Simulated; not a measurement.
# Ti: 5 runs along one coordinate

System: Ti (R3m, 8 atoms in the cell).
Method: DFT r2SCAN, scalar-relativistic, plane waves, PAW, no spin polarisation.

The 5 runs differ only in the geometry, by a shift of atoms along one path in a fixed cell. The shift s is measured from run 3: Ti1 moves along the Cartesian direction (0.58, 0.58, 0.58). The structure derives from an entry of the Crystallography Open Database.

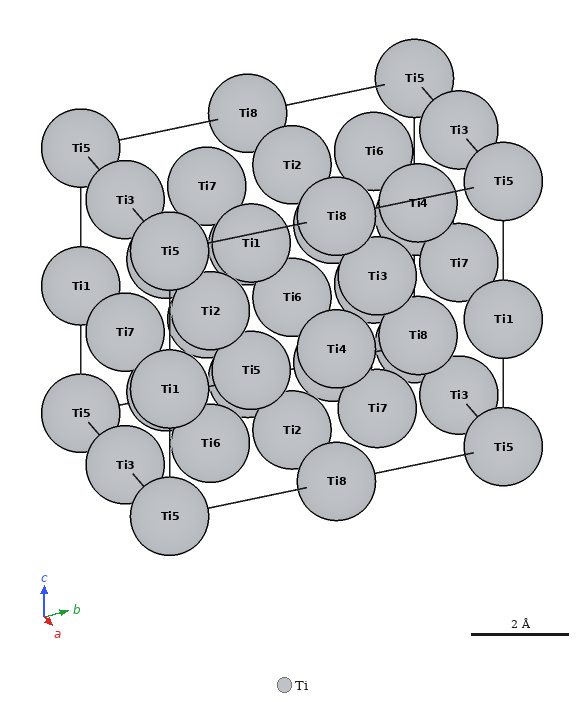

Figure 1. The structure of run 3 (spheres-only view of the cell 3 times as large as that of the calculation, set on its symmetry axes, seen slightly off an axis; atoms are numbered from 1 in the order of the input). An atom can appear more than once, as a periodic image.

### Input of run 3
```yaml
crystal:
  lattice:
    - [3.282, 3.282, -3.282]
    - [3.282, -3.282, 3.282]
    - [-3.282, -3.282, -3.282]
  atoms:
    - { symbol: Ti, position: [0.0, 0.0, 0.4802096571] }
    - { symbol: Ti, position: [0.5, 0.0, 0.5] }
    - { symbol: Ti, position: [0.0, 0.5, 0.5] }
    - { symbol: Ti, position: [0.5, 0.5, 0.5] }
    - { symbol: Ti, position: [0.0, 0.0, 0.0] }
    - { symbol: Ti, position: [0.5, 0.0, 0.0] }
    - { symbol: Ti, position: [0.0, 0.5, 0.0] }
    - { symbol: Ti, position: [0.5, 0.5, 0.0] }
basis:
  ecutwfc: 500
kpoints:
  mp_grid: { grid: [10, 10, 10] }
hamiltonian:
  xc: r2scan
scf:
  occupations: { method: gaussian, width: 0.15 }
output:
  forces: true
  stress: true
  eigenvalues: true
```

Command:
```bash
dft run input.yaml --threads 2 --pin off --max-ram 5120MiB --backend cpu --events-out ev --progress --plain --runs-dir out
```

Run 2 differs from it as follows:
```diff
-    - { symbol: Ti, position: [0.0, 0.0, 0.4802096571] }
+    - { symbol: Ti, position: [0.0, 0.0, 0.4868064381] }
```

### Results, with one run withheld

| run | shift s of Ti1 (Å) | free energy per atom, from the lowest run given (meV) | pressure (GPa) | force along the path (eV/Å) |
| --- | --- | --- | --- | --- |
| 1 | −0.4125 | 11.73 | −2.48 | 0.926 |
| 2 | −0.0375 | ? | ? | ? |
| 3 | 0.0000 | 0.00 | −2.77 | −0.184 |
| 4 | 0.0750 | 2.67 | −2.69 | −0.401 |
| 5 | 0.1125 | 4.89 | −2.63 | −0.550 |

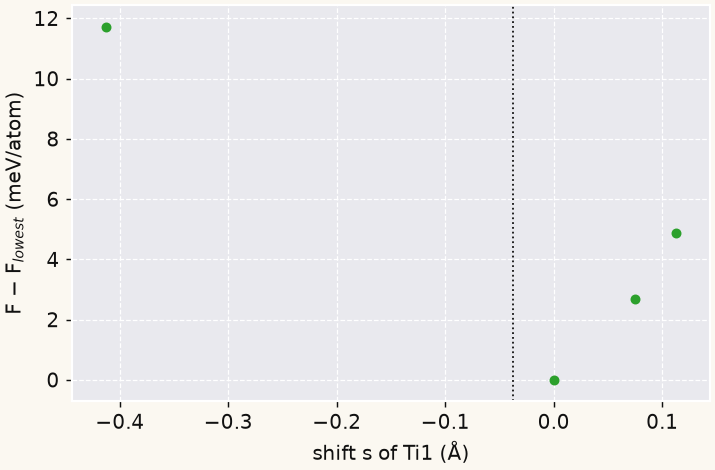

Figure 2. Free energy per atom of the runs given; the dotted line marks run 2.

Fit the runs given and predict run 2.

A quadratic polynomial in the coordinate, fitted to the 4 runs given, misses them by at most 0.13 meV per atom. With x = s + 0.0562, it reads F = −1.1842 + 12.456 x + 136.7 x² (meV per atom). At run 2 it gives −0.90 meV per atom, and the run itself gives −0.68. The slope of the fit gives a force −dF/ds of −0.141 eV/Å along the path (summed over the atoms that move), and the printed forces give −0.110 eV/Å. The fit has its minimum at s = −0.1018 Å.

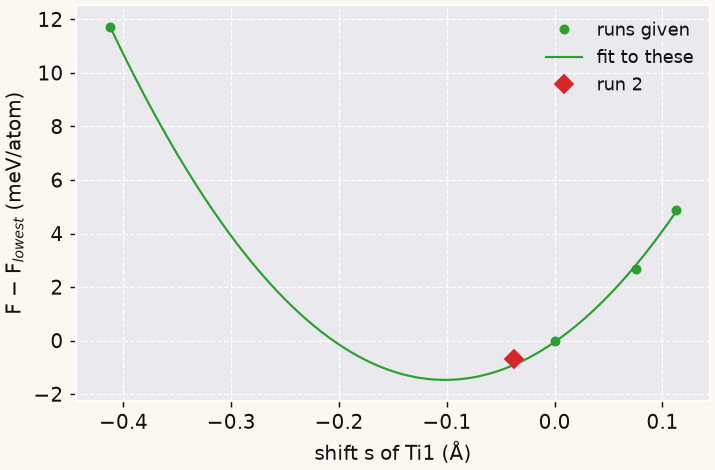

Figure 3. The fit and the withheld run.

### Output, shortened to warnings, some set-up lines, iterations and results (run 2)
```
Basis set: ecut = 500 eV, 3559 PW (Γ), exchange–correlation on 180×180×180 points (64 copies of the dense FFT grid, shifted against one another)
Symmetry: 6 space group operations
k-points: 116 of 1000 (time reversal used)
Initial density: superposition of atomic densities (neutral atoms: chi_scale 0, normalization atom), corrected by the library's trained network
[...]
SCF iter   1: F=—  HF=-20033.780137 eV  |F-HF|=—  |Δ(HF+E_count)|=         —  Δρ=1.43e-2  dr2=2.53e-1  dr2_τ=5.01e-2  ethr=1.77e-3  ⟨swp⟩=5.4  Hψ=26739  notcnv=0
SCF iter   2: F=—  HF=-20033.927044 eV  |F-HF|=—  |Δ(HF+E_count)|=   1.47e-1  Δρ=4.91e-3  dr2=3.09e-2  dr2_τ=2.54e-3  ethr=2.64e-4  ⟨swp⟩=2.1  Hψ=13451  notcnv=0  defer=84
SCF iter   3: F=—  HF=-20033.926863 eV  |F-HF|=—  |Δ(HF+E_count)|=   1.80e-4  Δρ=1.88e-3  dr2=4.37e-3  dr2_τ=4.76e-4  ethr=3.22e-5  ⟨swp⟩=2.3  Hψ=9863  notcnv=0  defer=84
SCF iter   4: F=—  HF=-20033.930309 eV  |F-HF|=—  |Δ(HF+E_count)|=   3.45e-3  Δρ=2.76e-3  dr2=2.31e-2  dr2_τ=7.40e-4  ethr=4.56e-6  ⟨swp⟩=2.3  Hψ=10056  notcnv=0  defer=84  …
SCF iter   5: F=—  HF=-20033.929448 eV  |F-HF|=—  |Δ(HF+E_count)|=   8.61e-4  Δρ=4.52e-4  dr2=2.49e-4  dr2_τ=1.02e-5  ethr=4.56e-6  ⟨swp⟩=2.0  Hψ=8442  notcnv=0  defer=84
SCF iter   6: F=—  HF=-20033.929581 eV  |F-HF|=—  |Δ(HF+E_count)|=   1.33e-4  Δρ=3.04e-4  dr2=2.00e-4  dr2_τ=1.01e-5  ethr=2.59e-7  ⟨swp⟩=3.0  Hψ=13419  notcnv=0  defer=84
SCF iter   7: F=—  HF=-20033.929567 eV  |F-HF|=—  |Δ(HF+E_count)|=   1.38e-5  Δρ=1.10e-4  dr2=1.74e-5  dr2_τ=1.22e-6  ethr=2.09e-7  ⟨swp⟩=2.0  Hψ=8315  notcnv=0  defer=84
SCF iter   8: F=—  HF=-20033.929656 eV  |F-HF|=—  |Δ(HF+E_count)|=   8.89e-5  Δρ=9.90e-5  dr2=2.96e-5  dr2_τ=1.05e-6  ethr=1.82e-8  ⟨swp⟩=3.0  Hψ=14045  notcnv=0  defer=84
SCF iter   9: F=—  HF=-20033.929655 eV  |F-HF|=—  |Δ(HF+E_count)|=   7.96e-7  Δρ=2.61e-5  dr2=9.94e-7  dr2_τ=2.78e-8  ethr=1.82e-8  ⟨swp⟩=2.0  Hψ=7966  notcnv=0  defer=84
SCF iter  10: F=-20033.929655 eV  HF=-20033.929655 eV  |F-HF|=3.66e-9  |Δ(HF+E_count)|=   1.16e-7  Δρ=4.17e-6  dr2=2.73e-8  dr2_τ=1.18e-9  ethr=1.04e-10  ⟨swp⟩=9.9  Hψ=25275  …
SCF 1 converged in 10 iterations: F = -20033.929655 eV  dr2 = 2.73e-8
SCF converged after 10 iterations
Free energy (F): -20033.929655 eV
Harris-Foulkes:  -20033.929655 eV  (|F-HF|=3.66e-9)
Internal energy: -20033.725228 eV  (E = F + TS)
E sigma→0 (E₀):  -20033.827442 eV
Entropy (-TS):   -0.204427 eV (-25.553 meV/atom)
Fermi energy:    12.860052 eV
--- Per-component energies (eV) ---
  E_band       = -1390.149593
  E_kinetic    = 2176.265294
  E_local      = -6555.699736  (includes V_loc(G=0)·N_el)
  E_nonlocal   = 60.123113
  E_hartree    = 2678.122711
  E_xc         = -740.699703
  E_vxc        = -1058.835213  (∫ρ·V_xc dr)
  E_paw        = -8454.031578  (= ΣΔE_a)
  E_vpaw       = -1441.254377  (= ΣTr[D̂ρ^β])
  E_aug_tail   = 0.000777  (compensation charges beyond the density's cutoff)
  E_vtau       = 73.011636  (kinetic-family band-sum trace: ∫τ·v_τ [+ j·A + Jᵃ·Aᵃ] dr)
  E_ewald      = -9195.778448
  E_core_change = -2.027657  (= ΣΔE_core)
  E_smearing   = -0.204427  (= −TS)
  E_closure    = 0.000000  (closes the sum)
  Σ components = -20033.929655   (vs F -20033.929655, Δ=0.00e0)
--- Forces (eV/Å), atoms counted from 1 ---
  atom   1  Ti    -0.06345804    -0.06345804    -0.06345804
  atom   2  Ti     0.04383289     0.04383289    -0.05951840
  atom   3  Ti     0.04383289    -0.05951840     0.04383289
  atom   4  Ti    -0.11110303     0.00018110     0.00018110
  atom   5  Ti     0.14604602     0.14604602     0.14604602
  atom   6  Ti     0.00018110     0.00018110    -0.11110303
  atom   7  Ti     0.00018110    -0.11110303     0.00018110
  atom   8  Ti    -0.05951840     0.04383289     0.04383289
  max |Σ_I F_I| component: 5.46e-6 eV/Å
--- Stress (GPa, compression-positive) ---
       -2.796780       0.046914       0.046914
        0.046914      -2.796780       0.046914
        0.046914       0.046914      -2.796780
  P = ⅓ Tr σ = -2.7968 GPa (-27.968 kbar)
```

Cost: 5 timed runs behind this (r2SCAN single point; inputs of 8 atoms) needed 43 to 47 s of wall time each (median 44 s), on 2 threads of Intel Xeon 6975P-C (Granite Rapids). The hosts were shared, and the program was a development build.
